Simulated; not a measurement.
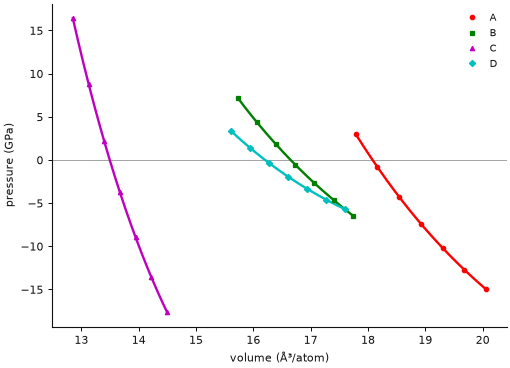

The figure shows the pressure against volume, with one curve for each element, for Al, Nb, Rh and Ti (all in space group Fm-3m (No. 225)). The labels are replaced by letters.

Computed with an electronic-structure code: all-electron LAPW DFT, no spin polarisation; energies at scaled volumes of the given cell, shape and fractions fixed, counted from the fit's minimum, third-order Birch-Murnaghan fit. Level: PBEsol.

occupations Fermi–Dirac; smearing width 0.05 eV; potentials all electron LAPW, scalar relativistic.

**Which letter stands for which compound?**

A: Nb; B: Ti; C: Rh; D: Al.

Timing: 4 timed runs behind this (PBEsol equation of state) took 21 to 49 s of wall time each, on one thread of Arm Neoverse V2 or Intel Xeon Platinum 8375C (Ice Lake). The hosts were shared, and the program was a development build.
